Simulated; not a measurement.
**A series of single points on TaN**

System: TaN (Fmmm, 2 atoms in the cell).
Method: DFT r2SCAN, scalar-relativistic, plane waves, PAW, no spin polarisation.

The 7 runs differ only in the geometry, by a strain of the cell at fixed fractional positions. Against run 4, the strain is εxx = −0.95 η and εyy = η. The structure derives from an entry of the Crystallography Open Database.

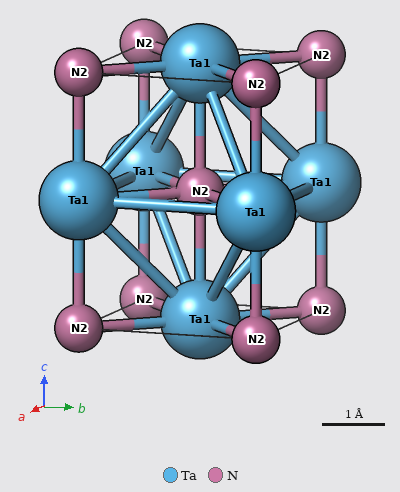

Figure 1. The structure of run 4 (ball-and-stick view of the cell 2 times as large as that of the calculation, set on its symmetry axes, seen slightly off an axis; atoms are numbered from 1 in the order of the input). An atom can appear more than once, as a periodic image.

**Input of run 4**
```yaml
crystal:
  lattice:
    - [0.0, 2.124525, 2.179]
    - [2.233475, 0.0, 2.179]
    - [2.233475, 2.124525, 0.0]
  atoms:
    - { symbol: Ta, position: [0.5, 0.5, 0.5] }
    - { symbol: "N", position: [0.0, 0.0, 0.0] }
basis:
  ecutwfc: 500
kpoints:
  mp_grid: { grid: [18, 18, 18] }
hamiltonian:
  xc: r2scan
scf:
  occupations: { method: gaussian, width: 0.15 }
output:
  forces: true
  stress: true
  eigenvalues: true
```

Command:
```bash
dft run input.yaml --threads 1 --pin off --max-ram 2560MiB --backend cpu --events-out ev --progress --plain --runs-dir out
```

Run 5 differs from it as follows:
```diff
-    - [0.0, 2.124525, 2.179]
-    - [2.233475, 0.0, 2.179]
-    - [2.233475, 2.124525, 0.0]
+    - [0.0, 2.1517625, 2.179]
+    - [2.2062375, 0.0, 2.179]
+    - [2.2062375, 2.1517625, 0.0]
```

**Results, with one run withheld**

| run | strain parameter η (%) | free energy per atom, from the lowest run given (meV) | pressure (GPa) |
| --- | --- | --- | --- |
| 1 | −6.4103 | 306.32 | 34.33 |
| 2 | −3.8462 | 142.01 | 22.27 |
| 3 | −1.2821 | 34.83 | 14.22 |
| 4 | 0.0000 | 0.00 | 11.72 |
| 5 | 1.2821 | ? | ? |
| 6 | 7.6923 | 82.19 | 17.74 |
| 7 | 12.8205 | 413.31 | 41.96 |

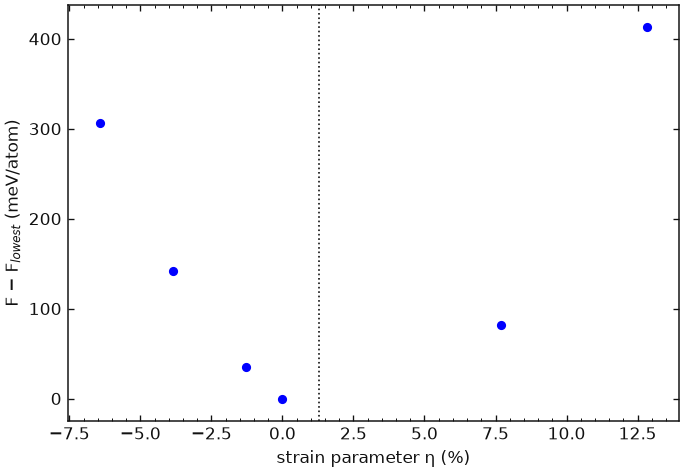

Figure 2. Free energy per atom of the runs given; the dotted line marks run 5.

Estimate the energy of run 5 from the others.

A cubic polynomial in the coordinate, fitted to the 6 runs given, misses them by at most 1.00 meV per atom. With x = η − 1.4957, it reads F = −22.617 − 8.8997 x + 4.1531 x² + 0.0027695 x³ (meV per atom). At run 5 it gives −20.53 meV per atom, and the run itself gives −21.33. The fit has its minimum at η = 2.5660 %. The miss comes from the order of the polynomial or from scatter in that run; these data can't tell which.

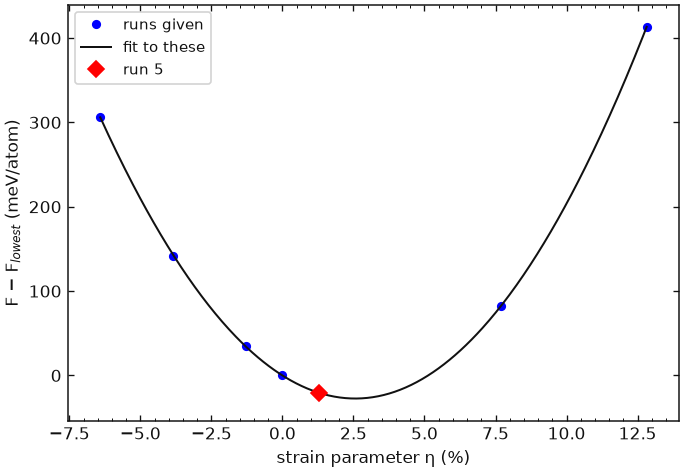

Figure 3. The fit and the withheld run.

**Output, shortened to warnings, some set-up lines, iterations and results (run 5)**
```
Basis set: ecut = 500 eV, 533 PW (Γ), exchange–correlation on 96×96×96 points (64 copies of the dense FFT grid, shifted against one another)
Symmetry: 8 space group operations
k-points: 865 of 5832
Initial density: superposition of atomic densities (neutral atoms: chi_scale 0, normalization atom), corrected by the library's trained network
[...]
SCF iter   1: F=—  HF=-10330.952812 eV  |F-HF|=—  |Δ(HF+E_count)|=         —  Δρ=7.43e-3  dr2=3.65e-3  dr2_τ=1.45e-1  ethr=1.77e-3  ⟨swp⟩=5.6  Hψ=140863  notcnv=0  defer=132
SCF iter   2: F=—  HF=-10331.028959 eV  |F-HF|=—  |Δ(HF+E_count)|=   7.61e-2  Δρ=6.30e-3  dr2=5.28e-3  dr2_τ=3.27e-4  ethr=2.03e-5  ⟨swp⟩=2.0  Hψ=32544  notcnv=0  defer=2154
SCF iter   3: F=—  HF=-10331.029206 eV  |F-HF|=—  |Δ(HF+E_count)|=   2.47e-4  Δρ=3.76e-3  dr2=9.26e-4  dr2_τ=1.86e-4  ethr=2.03e-5  ⟨swp⟩=2.1  Hψ=16035  notcnv=0  defer=2154
SCF iter   4: F=—  HF=-10331.029818 eV  |F-HF|=—  |Δ(HF+E_count)|=   6.12e-4  Δρ=1.65e-3  dr2=4.31e-4  dr2_τ=4.39e-5  ethr=5.15e-6  ⟨swp⟩=2.2  Hψ=17844  notcnv=0  defer=2154
SCF iter   5: F=—  HF=-10331.029777 eV  |F-HF|=—  |Δ(HF+E_count)|=   4.03e-5  Δρ=1.01e-3  dr2=2.39e-4  dr2_τ=8.77e-6  ethr=2.40e-6  ⟨swp⟩=1.0  Hψ=12509  notcnv=0  defer=2154
SCF iter   6: F=—  HF=-10331.029734 eV  |F-HF|=—  |Δ(HF+E_count)|=   4.35e-5  Δρ=2.99e-4  dr2=2.12e-5  dr2_τ=5.16e-7  ethr=1.33e-6  ⟨swp⟩=1.8  Hψ=15240  notcnv=0  defer=2154
SCF iter   7: F=—  HF=-10331.029730 eV  |F-HF|=—  |Δ(HF+E_count)|=   3.95e-6  Δρ=5.80e-5  dr2=7.37e-7  dr2_τ=2.31e-8  ethr=1.18e-7  ⟨swp⟩=2.1  Hψ=15407  notcnv=0  defer=2154
SCF iter   8: F=-10331.029730 eV  HF=-10331.029730 eV  |F-HF|=1.57e-8  |Δ(HF+E_count)|=   4.53e-8  Δρ=1.17e-5  dr2=2.96e-8  dr2_τ=1.36e-9  ethr=5.56e-10  ⟨swp⟩=7.6  Hψ=71014  …
SCF 1 converged in 8 iterations: F = -10331.029730 eV  dr2 = 2.96e-8
SCF converged after 8 iterations
Free energy (F): -10331.029730 eV
Harris-Foulkes:  -10331.029730 eV  (|F-HF|=1.57e-8)
Internal energy: -10331.021010 eV  (E = F + TS)
E sigma→0 (E₀):  -10331.025370 eV
Entropy (-TS):   -0.008720 eV (-4.360 meV/atom)
Fermi energy:    22.436744 eV
--- Per-component energies (eV) ---
  E_band       = -49.419875
  E_kinetic    = 505.280962
  E_local      = -566.180346  (includes V_loc(G=0)·N_el)
  E_nonlocal   = 60.155461
  E_hartree    = 193.039529
  E_xc         = -266.466126
  E_vxc        = -309.654187  (∫ρ·V_xc dr)
  E_paw        = -8552.652362  (= ΣΔE_a)
  E_vpaw       = -141.102215  (= ΣTr[D̂ρ^β])
  E_aug_tail   = 0.000095  (compensation charges beyond the density's cutoff)
  E_vtau       = 16.000152  (kinetic-family band-sum trace: ∫τ·v_τ [+ j·A + Jᵃ·Aᵃ] dr)
  E_ewald      = -1703.412379
  E_core_change = -0.785845  (= ΣΔE_core)
  E_smearing   = -0.008720  (= −TS)
  E_closure    = -0.000000  (closes the sum)
  Σ components = -10331.029730   (vs F -10331.029730, Δ=0.00e0)
--- Forces (eV/Å), atoms counted from 1 ---
  atom   1  Ta     0.00000000     0.00000000    -0.00000000
  atom   2  N      0.00000000     0.00000000     0.00000000
  max |Σ_I F_I| component: 3.79e-29 eV/Å
--- Stress (GPa, compression-positive) ---
        1.725807       0.000000      -0.000000
        0.000000      19.006090      -0.000000
       -0.000000      -0.000000      10.047242
  P = ⅓ Tr σ = 10.2597 GPa (102.597 kbar)
```

Notes: Spin–orbit coupling is left out, which matters for Ta.

Time and hardware: 7 timed runs behind this (r2SCAN single point; inputs of 2 atoms) needed 70 s to 1.7 min of wall time each (median 76 s), on one thread of Intel Xeon at 2.5 GHz (Skylake/Cascade Lake). The hosts were shared with other jobs. The program was a development build.
